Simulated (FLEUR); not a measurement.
**InCo$_{3}$N: 7 runs along one coordinate**

System: InCo$_{3}$N (Pm-3m, 5 atoms in the cell).
Method: Kohn-Sham DFT of a periodic cell, PBE, all-electron, spin-polarised (FLEUR MaX-R8.1 (later development tree)).

The 7 runs differ only in the geometry, by an even scaling of the cell at fixed fractional positions. The structure derives from a Materials Project entry.

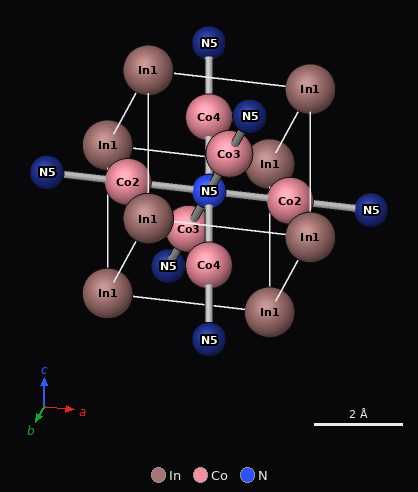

Figure 1. The structure of run 4 (ball-and-stick view of the cell of the calculation, seen at an oblique angle; neighbours outside the cell are drawn fainter; atoms are numbered from 1 in the order of the input).

### Input of run 4
```
<?xml version="1.0" encoding="UTF-8" standalone="no"?>
<fleurInput fleurInputVersion="0.39">
   <comment>
      InCo3N                                                                                              
   </comment>
   <calculationSetup>
      <cutoffs Kmax="5.33" Gmax="16.5" GmaxXC="16.5" numbands="0"/>
      <scfLoop itmax="60" minDistance="0.00001" maxIterBroyd="15" imix="Anderson" alpha="0.05" precondParam="0.0" spinf="2.0" sdNocoIR="T"/>
      <coreElectrons ctail="T" frcor="F" kcrel="0" coretail_lmax="0"/>
      <xcFunctional name="pbe" relativisticCorrections="F"/>
      <magnetism jspins="2"/>
      <soc l_soc="F" theta="0.0" phi="0.0" spav="F"/>
      <expertModes spex="0" secvar="F"/>
      <geometryOptimization l_f="T" forcealpha="1.0" forcemix="BFGS" epsdisp="0.0005" epsforce="0.0002"/>
      <ldaU l_linMix="F" mixParam="0.05" spinf="1.0"/>
   </calculationSetup>
   <cell>
      <bzIntegration valenceElectrons="77.0" mode="hist" fermiSmearingEnergy="0.00183747">
         <kPointListSelection listName="default-1"/>
         <!-- k-points included here -->
         <xi:include xmlns:xi="http://www.w3.org/2001/XInclude" href="kpts.xml"> </xi:include>
      </bzIntegration>
      <!-- symmetry operations included here -->
      <xi:include xmlns:xi="http://www.w3.org/2001/XInclude" href="sym.xml"> </xi:include>
      <bulkLattice scale="1.0">
         <bravaisMatrix>
            <row-1>    7.2321734908371376     0.0000000000000000     0.0000000000000000</row-1>
            <row-2>    0.0000000000000000     7.2321734908371376     0.0000000000000000</row-2>
            <row-3>    0.0000000000000000     0.0000000000000000     7.2321734908371376</row-3>
         </bravaisMatrix>
      </bulkLattice>
   </cell>
   <atomSpecies>
      <species name="Indium (In)" element="In" atomicNumber="49">
         <mtSphere radius="2.66" gridPoints="879" logIncrement="0.015"/>
         <atomicCutoffs lmax="11" lnonsphr="8"/>
         <electronConfig flipSpins="F">
            <coreConfig>(1s1/2) (2s1/2) (2p1/2) (2p3/2) (3s1/2) (3p1/2) (3p3/2) (3d3/2) (3d5/2)</coreConfig>
            <valenceConfig>(4s1/2) (4p1/2) (4p3/2) (5s1/2) (4d3/2) (4d5/2) (5p1/2) (5p3/2)</valenceConfig>
            <stateOccupation state="(5p1/2)" spinUp="0.166667" spinDown="0.166667"/>
            <stateOccupation state="(5p3/2)" spinUp="0.333333" spinDown="0.333333"/>
         </electronConfig>
         <energyParameters s="5" p="5" d="4" f="4"/>
         <lo type="SCLO" l="0" n="4" eDeriv="0"/>
         <lo type="SCLO" l="1" n="4" eDeriv="0"/>
         <lo type="SCLO" l="1" n="4" eDeriv="1"/>
         <lo type="SCLO" l="2" n="4" eDeriv="2"/>
         <lo type="SCLO" l="3" n="4" eDeriv="2"/>
      </species>
      <species name="Cobalt (Co2.000" element="Co" atomicNumber="27">
         <mtSphere radius="1.84" gridPoints="629" logIncrement="0.019"/>
         <atomicCutoffs lmax="8" lnonsphr="6"/>
         <electronConfig flipSpins="F">
            <coreConfig>(1s1/2) (2s1/2) (2p1/2) (2p3/2)</coreConfig>
            <valenceConfig>(3s1/2) (3p1/2) (3p3/2) (4s1/2) (3d3/2) (3d5/2)</valenceConfig>
            <stateOccupation state="(3d3/2)" spinUp="1.5" spinDown="1.3"/>
            <stateOccupation state="(3d5/2)" spinUp="3.0" spinDown="1.2"/>
         </electronConfig>
         <energyParameters s="4" p="4" d="3" f="4"/>
         <lo type="SCLO" l="0" n="3" eDeriv="0"/>
         <lo type="SCLO" l="1" n="3" eDeriv="0"/>
         <lo type="SCLO" l="1" n="3" eDeriv="1"/>
         <lo type="SCLO" l="2" n="3" eDeriv="2"/>
         <lo type="SCLO" l="3" n="4" eDeriv="2"/>
      </species>
      <species name="Nitrogen (N)" element="N" atomicNumber="7">
         <mtSphere radius="1.41" gridPoints="481" logIncrement="0.022"/>
         <atomicCutoffs lmax="8" lnonsphr="6"/>
         <electronConfig flipSpins="F">
            <coreConfig>(1s1/2)</coreConfig>
            <valenceConfig>(2s1/2) (2p1/2) (2p3/2)</valenceConfig>
            <stateOccupation state="(2p1/2)" spinUp="0.500000" spinDown="0.500000"/>
            <stateOccupation state="(2p3/2)" spinUp="1.000000" spinDown="1.000000"/>
         </electronConfig>
         <energyParameters s="2" p="2" d="3" f="4"/>
         <lo type="SCLO" l="0" n="2" eDeriv="2"/>
         <lo type="SCLO" l="1" n="2" eDeriv="2"/>
         <lo type="SCLO" l="2" n="3" eDeriv="2"/>
      </species>
   </atomSpecies>
   <atomGroups>
      <atomGroup species="Indium (In)">
         <relPos label="                   1">.0000000000 .0000000000 .0000000000</relPos>
         <force calculate="T" relaxXYZ="TTT"/>
      </atomGroup>
      <atomGroup species="Cobalt (Co2.000">
         <relPos label="                   2">.0000000000 1.000/2.000 1.000/2.000</relPos>
         <relPos label="                   3">1.000/2.000 .0000000000 1.000/2.000</relPos>
         <relPos label="                   4">1.000/2.000 1.000/2.000 .0000000000</relPos>
         <force calculate="T" relaxXYZ="TTT"/>
      </atomGroup>
      <atomGroup species="Nitrogen (N)">
         <relPos label="                   5">1.000/2.000 1.000/2.000 1.000/2.000</relPos>
         <force calculate="T" relaxXYZ="TTT"/>
      </atomGroup>
   </atomGroups>
   <output dos="F" band="F" slice="F">
      <checks vchk="F" cdinf="F"/>
      <bandDOS minEnergy="-.5*Htr" maxEnergy="0.5*Htr" sigma="0.015" storeEVData="T"/>
      <vacuumDOS vacdos="F" integ="F" star="F" nstars="0" locx1="0.0" locy1="0.0" locx2="0.0" locy2="0.0" nstm="0" tworkf="0.0"/>
      <unfoldingBand unfoldBand="F" supercellX="1" supercellY="1" supercellZ="1"/>
      <plotting iplot="0" polar="F">
         <plot TwoD="T" vec1="  1.0  0.0  0.0" vec2="  0.0  1.0  0.0" vec3="  0.0  0.0  1.0" zero="  0.0  0.0  0.0" file="plot"/>
      </plotting>
      <chargeDensitySlicing numkpt="0" minEigenval="0.0" maxEigenval="0.0" nnne="0" pallst="F"/>
      <specialOutput eonly="F"/>
      <moessbauerParams electricFieldGradient="T" isomerShift="T" coreHyperfine="T" valenceHyperfine="T"/>
      <magneticCircularDichroism mcd="F" energyLo="-10.0" energyUp="0.0"/>
   </output>
  <!-- We include the file relax.xml here to enable relaxations (see documentation) -->
  <xi:include xmlns:xi="http://www.w3.org/2001/XInclude" href="relax.xml"> <xi:fallback/> </xi:include>
</fleurInput>
```

Command:
```bash
inpgen -f crystal.txt -profile fastHighL; fleur_MPI
```

Run 5 has the same physical settings and fractional positions; its lattice vectors (Å) are:
```
   3.852447    0.000000    0.000000
   0.000000    3.852447    0.000000
   0.000000    0.000000    3.852447
```

### Results, with one run withheld

```tsv
run	volume per atom (Å³)	free energy per atom, from the lowest run given (meV)
1	10.538	44.40
2	10.762	22.35
3	10.987	7.79
4	11.211	0.00
5	11.435	?
6	11.659	1.32
7	11.884	9.53
```

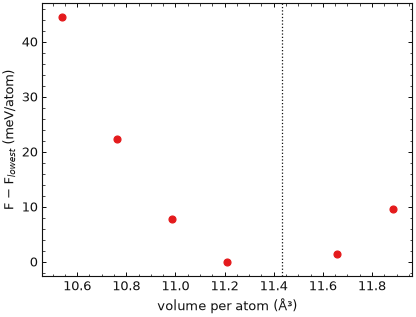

Figure 2. Free energy per atom of the runs given; the dotted line marks run 5.

Estimate the energy of run 5 from the others.

A cubic polynomial in V^(−2/3) (the Birch–Murnaghan form), fitted to the 6 runs given, misses them by at most 0.06 meV per atom. With x = V^(−2/3) − 0.20028 Å⁻², it reads F = 1.2699 + 2324.7 x + 4.0912e+05 x² + 8.0593e+05 x³ (meV per atom). At run 5 it gives −1.99 meV per atom, and the run itself gives −2.00. The fit has its minimum at 11.401 Å³ per atom, where V d²F/dV² gives 196 GPa: the bulk modulus at this level, since symmetry fixes the shape and the positions.

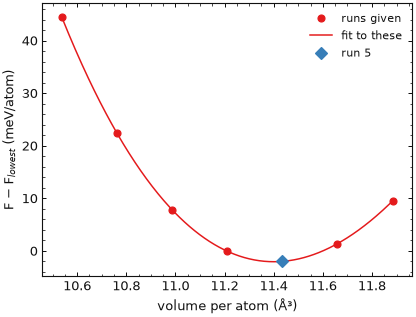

Figure 3. The fit and the withheld run.

### Output (run 5)
```
Welcome to FLEUR        (www.flapw.de)
      MaX-Release 8.1          (www.max-centre.eu)

 ========== k-point set info ==========
 Selected k-point list: default-1
 k-point list type: mesh
 7 x 7 x 7
 Number of k points: 20

 ------------Calculation Setup---------------------------
 Number of MPI-tasks      :            1
 Number of PE/node        :            1
 Number of OMP-threads    :            1
 Most efficient MPI parallelization for:
           1           2           4           5          10          20
 Additional eigenvalue parallelization possible
 Number of basis functions:         1196
 Approximate size of matrices (H+S) per k-point:         0.021 GB
 --------------------------------------------------------

 Iteration:     1   Distance:      21.98474807 me/bohr^3

 Iteration:     2   Distance:      21.32436323 me/bohr^3

 Iteration:     3   Distance:      18.18804900 me/bohr^3

 Iteration:     4   Distance:      10.67510436 me/bohr^3

 Iteration:     5   Distance:       7.64581310 me/bohr^3

 Iteration:     6   Distance:       3.84826365 me/bohr^3

 Iteration:     7   Distance:       2.79614460 me/bohr^3

 Iteration:     8   Distance:       1.04474546 me/bohr^3

 Iteration:     9   Distance:       0.90436686 me/bohr^3

 Iteration:    10   Distance:       0.50056071 me/bohr^3

 Iteration:    11   Distance:       0.28363336 me/bohr^3

 Iteration:    12   Distance:       0.13872097 me/bohr^3

 Iteration:    13   Distance:       0.12976976 me/bohr^3

 Iteration:    14   Distance:       0.04377744 me/bohr^3

 Iteration:    15   Distance:       0.02557165 me/bohr^3

 Iteration:    16   Distance:       0.02484405 me/bohr^3

 Iteration:    17   Distance:       0.00705642 me/bohr^3

 Iteration:    18   Distance:       0.00530846 me/bohr^3

 Iteration:    19   Distance:       0.00334555 me/bohr^3

 Iteration:    20   Distance:       0.00438953 me/bohr^3

 Iteration:    21   Distance:       0.00112693 me/bohr^3

 Iteration:    22   Distance:       0.00061537 me/bohr^3

 Iteration:    23   Distance:       0.00014267 me/bohr^3

 Iteration:    24   Distance:       0.00028942 me/bohr^3

 Iteration:    25   Distance:       0.00003123 me/bohr^3

 Iteration:    26   Distance:       0.00001674 me/bohr^3

 Iteration:    27   Distance:       0.00000569 me/bohr^3

 ********************************************************************
 Run finished successfully
 Stop message:
   all done
 ********************************************************************
```

Wall-clock times with 5 atoms in the input: PBE equation of state (6 runs), 10 to 12 min each; PBE single point, 15 min. They ran on one thread of Arm Neoverse V1. The times give a sense of scale, and aren't a controlled comparison. The hosts were shared with other jobs.
